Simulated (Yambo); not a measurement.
System: rocksalt SnS, space group Fm-3m (No. 225), 2 atoms in the primitive cell; cubic a = 5.800 Å. Starting point: LDA, PseudoDojo 0.4.1 SR LDA standard, no spin polarisation, no spin-orbit coupling, 6×6×6 k mesh, 980 eV cutoff, fixed occupations (Yambo). Many-body step: G0W0 with frequency dependence of W plasmon pole, bands in the response 160, bands in the self-energy 160, cutoff of the response matrix 6 Ry and cutoff of exchange and Vxc 72 Ry.

In LDA the smallest gap over these k points is 0.67 eV, with direct gaps of 0.67 eV at L and 7.24 eV at Γ.

What does G0W0 give?

Over the k points that were corrected, the smallest gap goes from 0.67 eV in LDA (direct at L) to 0.58 eV in G0W0 (direct at L), a change of −0.09 eV (−14 %). Counted from the valence top, the lowest empty level moves by −0.09 eV at L and +0.04 eV at Γ: a spread of 0.13 eV on a mean of −0.03 eV, so one scissor shift describes this level only roughly. Only one empty level a point was corrected, so a higher one could drop under them. The top filled level also moves against the valence top, by −0.34 eV at Γ. The quasiparticle weight (renormalisation factor) lies between 0.76 and 0.80 for the top filled and first empty levels.

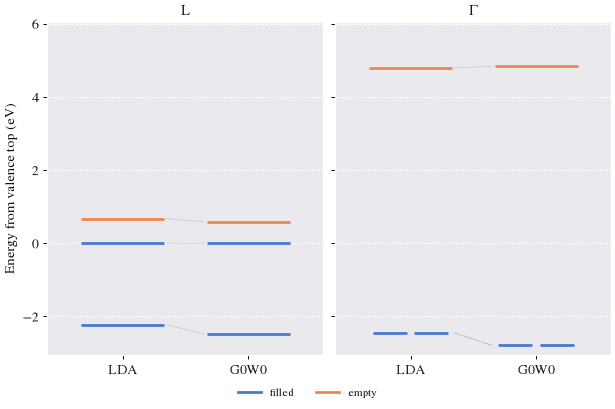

Levels at L and Γ in LDA and in G0W0, each set counted from its own valence top. Only the states that were corrected are drawn, so degenerate partners can be missing.

| k point | LDA direct gap (eV) | G0W0 direct gap (eV) |
| --- | --- | --- |
| L | 0.67 | 0.58 |
| Γ | 7.24 | 7.63 |

The potentials hold a filled d shell without the s and p states of that shell, which can shift GW gaps by tenths of an eV, either way. Spin-orbit coupling is left out, which matters for Sn. The k mesh is thin for GW. The usual form of SnS is layered orthorhombic. Bands, cutoffs and mesh are finite, so these values aren't at the basis limit.

A run of the Yambo calculation behind this (2 atoms in its input) needed 22 min of wall time on one thread of Arm Neoverse V1. The host was shared with other jobs, which can slow a run. The ground-state run before it isn't counted.
